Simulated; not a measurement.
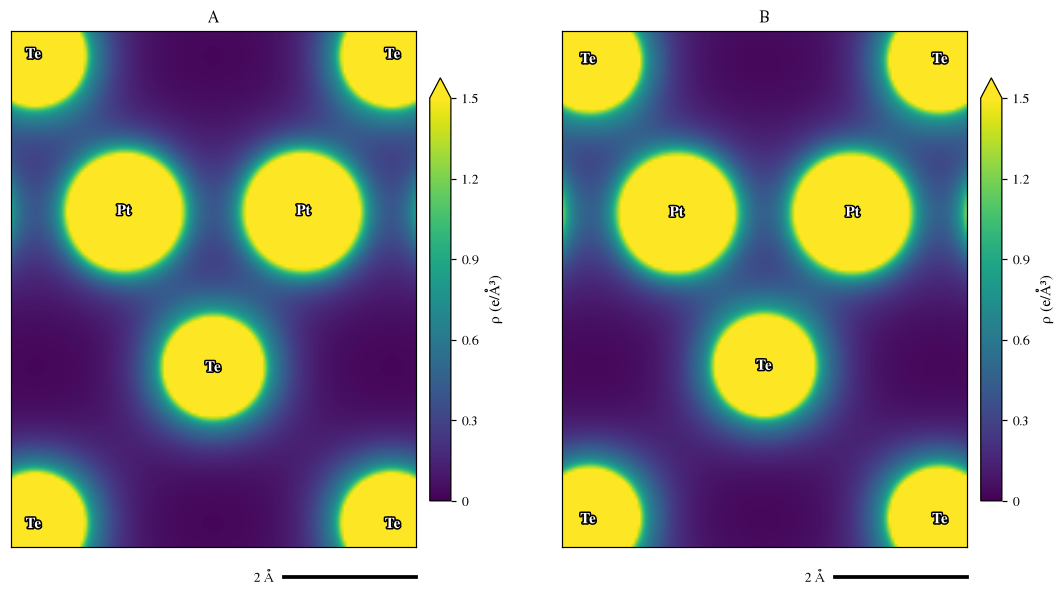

TePt. The valence electron density of two cells that differ in size, on the (110) plane of each (indices in the axes of the calculation cell), at one length scale and on one colour scale; one has 18.7 and the other 19.9 Å³ an atom.

Theory: DFT, LDA, PAW with the program's default frozen-core files, scalar-relativistic.

The density is the valence pseudo-density of a PAW calculation; it isn't the true density close to the nuclei.

> Which panel shows the smaller cell, and what does the compression change?

Panel B is the smaller cell, by 6 % in volume. From the larger cell to the smaller, Te–Pt goes from 2.74 to 2.68 Å, and the density at its midpoint from 0.43 to 0.47 e/Å³; the pressure goes from 9 to 22 GPa.

Time and hardware: of two timed runs behind this (inputs of 4 atoms), the shorter took 6 s of wall time and the longer 25 s, on one thread of Intel Xeon 6975P-C (Granite Rapids). The hosts were shared, so the times are rough. The program was a development build.
